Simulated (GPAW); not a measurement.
# VIr (P4/mmm) in GPAW: single point with PBE

Aim: the single point of VIr with PBE.

Everything below comes from runs of GPAW 26.7.0. Logs are shortened: lines on timing, memory, paths and dates and some standing lists are left out, and cuts for length are marked. The log counts tension as positive stress, the text compression.

## Step 1: The undisturbed crystal

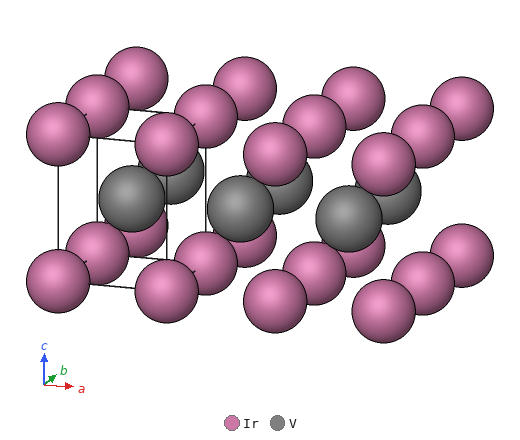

The structure, seen slightly off an axis (iridium pink, vanadium grey).

## Step 2: Single point, PBE, collinear spin, ferromagnetic start (atoms moved at random, drawn with an rms of 0.05 Å)

run.py reads:

```python
from ase.dft.bandgap import bandgap
from ase.io import read, write
from ase.units import GPa
from gpaw import GPAW, PW

atoms = read('VIr.xyz')
atoms.set_initial_magnetic_moments([0.6, 2.0])

calc = GPAW(mode=PW(600),
            xc='PBE',
            kpts={'size': (10, 10, 7), 'gamma': True},
            occupations={'name': 'fermi-dirac', 'width': 0.05},
            nbands=27,
            convergence={'density': 1e-05, 'energy': 1e-05},
            maxiter=150,
            txt='gpaw.txt')
atoms.calc = calc
energy = atoms.get_potential_energy()
forces = atoms.get_forces()
stress = atoms.get_stress()
calc.write('gs.gpw')
write('result.traj', atoms)
print(f'Energy: {energy:.6f} eV')
print('Forces (eV/A):')
print(forces.round(4))
print('Stress (GPa):', (stress / GPa).round(3))
print('Moments:', calc.get_magnetic_moments().round(3))
print('Fermi level:', round(calc.get_fermi_level(), 4), 'eV')
print(f'Gap: {bandgap(calc)[0]:.4f} eV, direct: {bandgap(calc, direct=True)[0]:.4f} eV')
```

VIr.xyz reads:

```xyz
2
Lattice="2.7697372619 0.0000000000 0.0000000000 0.0000000000 2.7697372619 0.0000000000 0.0000000000 0.0000000000 3.6510000000" Properties=species:S:1:pos:R:3 pbc="T T T"
Ir    -0.0484122376      0.0099433568     -0.0033479670
V      1.4102754309      1.3786117945      1.7705707050
```

Potentials or basis: GPAW PAW data sets (gpaw-data 1.2.1), pw.

Started as:

```
$ OMP_NUM_THREADS=1 python run.py
```

gpaw.txt:

```text
__  _  _
 | _ |_)|_||  |
 |__||  | ||/\| - 26.7.0

Input parameters:
  mode=PW(ecut=600.0),
  convergence={'density': 1e-05, 'energy': 1e-05},
  kpts=MonkhorstPack(size=(10, 10, 7), gamma=True),
  maxiter=150,
  nbands=27,
  occupations=Occupations(name='fermi-dirac', width=0.05),
  xc=XC(name='PBE')

Diagonalizing LCAO Hamiltonian
Converting LCAO to pw mode
   .------.
  /|      |
 * |    Ir|
 | |  V   |
 | .------.
 |/      /
 *------*

Atoms  # Å, Bohr magnetons
|   | symbol |         x |        y |         z |    initial magnetic moments |
|---|--------|-----------|----------|-----------|-----------------------------|
| 0 |     Ir | -0.048412 | 0.009943 | -0.003348 | ( 0.0000,  0.0000,  0.6000) |
| 1 |      V |  1.410275 | 1.378612 |  1.770571 | ( 0.0000,  0.0000,  2.0000) |

Unit cell  # Å
| periodic |        x |        y |        z |  lengths |    angles |
|----------|----------|----------|----------|----------|-----------|
|      yes | 2.769737 | 0.000000 | 0.000000 | 2.769737 | 90.000000 |
|      yes | 0.000000 | 2.769737 | 0.000000 | 2.769737 | 90.000000 |
|      yes | 0.000000 | 0.000000 | 3.651000 | 3.651000 | 90.000000 |

Number of symmetries: 1
Symmetry operations  # r_c * U_cc + t_c -> r_c
|   | kind |            matrix            |
|---|------|------------------------------|
| 0 |  E   |  1, 0, 0,  0, 1, 0,  0, 0, 1 |

BZ-sampling:
  Number of BZ points: 700
  Number of IBZ points: 352

  Monkhorst-Pack size: [10, 10, 7]
  Monkhorst-Pack shift: [0.05, 0.05, 0.0]

K-points  # in reciprocal-cell coordinates
|     |                                coordinates |     weight |
|-----|--------------------------------------------|------------|
|   0 | (  0.00000000,   0.00000000,   0.00000000) | 0.00142857 |
|   1 | (  0.00000000,   0.00000000,   0.14285714) | 0.00285714 |
|   2 | (  0.00000000,   0.00000000,   0.28571429) | 0.00285714 |
|   3 | (  0.00000000,   0.00000000,   0.42857143) | 0.00285714 |
|   4 | (  0.00000000,   0.10000000,  -0.42857143) | 0.00285714 |
|   5 | (  0.00000000,   0.10000000,  -0.28571429) | 0.00285714 |
|   6 | (  0.00000000,   0.10000000,  -0.14285714) | 0.00285714 |
|   7 | (  0.00000000,   0.10000000,   0.00000000) | 0.00285714 |
|   8 | (  0.00000000,   0.10000000,   0.14285714) | 0.00285714 |
|   9 | (  0.00000000,   0.10000000,   0.28571429) | 0.00285714 |
| ... |                                            |            |
| 351 | (  0.50000000,   0.50000000,   0.42857143) | 0.00285714 |

Plane wave coefficients: 951
Cutoff: 600.0 eV

Spin-components: 2 (collinear spins)
Bands:           27
Projectors:      12
Spin-degeneracy: 1
Datatype:        complex128

Parallelization:
  kpt:    1
  domain: 1
  band:   1

Density:
  Valence electrons: 28.0
  Components: 2
  Grid points: [16 16 21]
  Charge: 0.0  # |e|

Potential:
  Grid points: [16 16 21]

species:
  Ir:
    name:    Iridium
    Z:       77.0
    valence: 15
    core:    62
    charge:  0.0  # [|e|]
    compensation charges:
      type: gauss
      rc: 0.40  # [Å]
      lmax: 2
    cutoffs:
      filter: 2.40  # [Å]
      core: 2.36  # [Å]
    projectors
    | kind |    occ | energy [eV] | rcut [Å] |
    |------|--------|-------------|----------|
    |   6s |  2.000 |      -6.307 |    1.296 |
    |   5p |  6.000 |     -54.741 |    1.328 |
    |   6p |  0.000 |      -1.224 |    1.328 |
    |   5d |  7.000 |      -7.169 |    1.286 |
    |    s |        |      20.905 |    1.296 |
    |    d |        |      20.043 |    1.286 |

    Using partial waves for Ir as LCAO basis

  V:
    name:    Vanadium
    Z:       23.0
    valence: 13
    core:    10
    charge:  0.0  # [|e|]
    compensation charges:
      type: gauss
      rc: 0.37  # [Å]
      lmax: 2
    cutoffs:
      filter: 2.14  # [Å]
      core: 0.96  # [Å]
    projectors
    | kind |    occ | energy [eV] | rcut [Å] |
    |------|--------|-------------|----------|
    |   3s |  2.000 |     -70.222 |    1.254 |
    |   4s |  2.000 |      -4.702 |    1.254 |
    |   3p |  6.000 |     -44.043 |    1.281 |
    |   4p |  0.000 |      -1.444 |    1.281 |
    |   3d |  3.000 |      -5.164 |    1.169 |
    |    d |        |      22.047 |    1.169 |

    Using partial waves for V as LCAO basis

Reference energy: -510305.344898  # eV

eigensolver:
  PPCG
  Converge bands: occupied
  niter=2

density mixing:
  MSR1-Mixer
  Pratt-step length: 0.05
  Maximum mixing coefficient: 0.75
  Old densities: 10
  SVD Regularization: 0.005
  Good broyden scale: 1.0
  Trust region scale: 1.0
  Backstep threshold: 4.0
  History deletion threshold: 6.0
  Fourier metric: weight=20.0, sigma=0.015

occupation numbers:
  Fermi-Dirac:
    width: 0.0500  # eV

poisson solver:
  ecut: 4800.0  # eV

xc functional:
  name: PBE with 2 nearest neighbor stencil

convergence criteria:
- Maximum integral of absolute [dens]ity change: 1e-05 electrons / valence electron
- Maximum [total energy] change in last 3 cyles: 1e-05 eV / valence electron
- Maximum integral of absolute [eigenst]ate change: 4e-08 eV^2 / valence electron
maximum number of iterations: 150

SCF iterations
|iter     | |      energy | eigst |  dens |  magmom |
|---------|-|-------------|-------|-------|---------|
|iter:   1| |  -18.994082 | +0.29 |       |  +2.6045|
|iter:   2| |  -18.900800 | -2.47 | -0.98 |  +2.5287|
|iter:   3| |  -19.085814 | -1.81 | -1.01 |  +1.6878|
|iter:   4| |  -19.103457 | -2.11 | -1.15 |  +1.5584|
|iter:   5| |  -18.790541 | -2.63 | -1.14 |  +1.3581|
|iter:   6| |  -18.815298 | -3.03 | -1.53 |  +0.9293|
|iter:   7| |  -18.833466 | -3.49 | -1.88 |  +0.5097|
|iter:   8| |  -18.850170 | -3.62 | -1.98 |  +0.1622|
|iter:   9| |  -18.861723 | -3.19 | -2.14 |  +0.0766|
|iter:  10| |  -18.862499 | -4.44 | -2.73 |  +0.0473|
|iter:  11| |  -18.862727 | -4.90 | -3.07 |  +0.0086|
|iter:  12| |  -18.862755c| -5.83 | -3.46 |  +0.0067|
|iter:  13| |  -18.862758c| -6.90 | -3.86 |  +0.0051|
|iter:  14| |  -18.862759c| -7.14 | -4.08 |  +0.0012|
|iter:  15| |  -18.862760c| -7.76c| -4.53 |  +0.0003|
|iter:  16| |  -18.862760c| -8.35c| -4.95 |  +0.0001|
|iter:  17| |  -18.862760c| -8.23c| -5.24c|  +0.0000|

Converged in 17 steps
Energy contributions relative to reference atoms: (reference = -510305.344898)

Energy contributions:
  Kinetic:           0.425537
  Coulomb:          -2.335566
  Zero:             -0.037639
  External:          0.000000
  Xc:              -16.905893
  Entropy:          -0.018398
  Spinorbit:         0.000000
  ----------------------------
  Free energy:     -18.871959
  Extrapolated:    -18.862760

dipole moment: (9.625984, -9.996776, 13.235738)  # |e|*Ang

Total magnetic moment: (0.000000, 0.000000, 0.000036)

Local magnetic moments
|        x |        y |        z |
|----------|----------|----------|
| 0.000000 | 0.000000 | 0.000001 |  # Ir   0
| 0.000000 | 0.000000 | 0.000038 |  # V    1

Fermi level: 11.993
Eigenvalues  # (at kpt = [0.000, 0.000, 0.000])
| band index |      eig [eV] | occ [0-1] |      eig [eV] | occ [0-1] |
|------------|---------------|-----------|---------------|-----------|
|          0 |       -52.398 |     1.000 |       -52.398 |     1.000 |
|        ... |               |           |               |           |
|          6 |       -26.023 |     1.000 |       -26.023 |     1.000 |
|          7 |         3.093 |     1.000 |         3.093 |     1.000 |
|          8 |         6.273 |     1.000 |         6.273 |     1.000 |
|          9 |         6.463 |     1.000 |         6.463 |     1.000 |
|         10 |         9.897 |     1.000 |         9.897 |     1.000 |
|         11 |         9.931 |     1.000 |         9.931 |     1.000 |
[... 8 lines left out ...]
|         20 |        24.073 |     0.000 |        24.073 |     0.000 |
|         21 |        25.101 |     0.000 |        25.101 |     0.000 |
|        ... |               |           |               |           |
|         26 |        33.014 |     0.000 |        33.014 |     0.000 |

No gap
No difference between direct/indirect transitions

Forces  # eV/Ang
|        x |        y |        z |
|----------|----------|----------|
|  0.29813 | -0.06738 | -0.41531 |  # Ir   0
| -0.29817 |  0.06732 |  0.41533 |  # V    1

Stress tensor  # eV/Ang^3
|        x |         y |         z |
|----------|-----------|-----------|
| 0.011466 |  0.000101 |  0.004907 |
| 0.000101 |  0.010686 | -0.001089 |
| 0.004907 | -0.001089 | -0.003845 |

# Writing to gs.gpw (mode='')
```

It took 8 min on 1 thread of Arm Neoverse V1, shared host; peak memory 0.51 GiB.

What came out:

```yaml
Free_energy: -18.8720 eV
Pressure: -1.0 GPa
Largest_force: 0.516 eV/Å
Band_gap_on_the_k_mesh: none (metal or under the smearing width)
Net_moment: 0.00 μB per cell
```

Forces on the atoms (eV/Å):
```
Ir   0.298 -0.067 -0.415
V   -0.298  0.067  0.415
```

Levels at points of the mesh, in eV from the Fermi level:
Spin up:
| k point | band 11 | band 12 | band 13 | band 14 | band 15 | band 16 | band 17 | band 18 |
| --- | --- | --- | --- | --- | --- | --- | --- | --- |
| (0.00, 0.00, 0.00) | -2.10 | -2.06 | -0.52 | -0.24 | 1.15 | 2.38 | 2.71 | 2.76 |
| (0.00, 0.50, 0.00) | -3.13 | -1.95 | -1.29 | -1.01 | -0.64 | 0.62 | 1.22 | 3.14 |
| (0.50, 0.00, 0.00) | -3.13 | -1.86 | -1.18 | -1.07 | -0.81 | 0.60 | 1.25 | 3.08 |
| (0.50, 0.50, 0.00) | -4.89 | 1.74 | 1.81 | 2.12 | 2.42 | 2.61 | 2.76 | 2.93 |
Spin down:
| k point | band 10 | band 11 | band 12 | band 13 | band 14 | band 15 | band 16 | band 17 | band 18 | band 19 |
| --- | --- | --- | --- | --- | --- | --- | --- | --- | --- | --- |
| (0.00, 0.00, 0.00) | -5.53 | -2.10 | -2.06 | -0.52 | -0.24 | 1.15 | 2.38 | 2.71 | 2.76 | 3.86 |
| (0.00, 0.50, 0.00) | -3.83 | -3.13 | -1.95 | -1.29 | -1.01 | -0.64 | 0.62 | 1.22 | 3.14 | 3.79 |
| (0.50, 0.00, 0.00) | -3.82 | -3.13 | -1.86 | -1.18 | -1.07 | -0.81 | 0.60 | 1.25 | 3.08 | 3.86 |
| (0.50, 0.50, 0.00) | -4.89 | -4.89 | 1.74 | 1.81 | 2.12 | 2.42 | 2.61 | 2.76 | 2.93 | 2.94 |
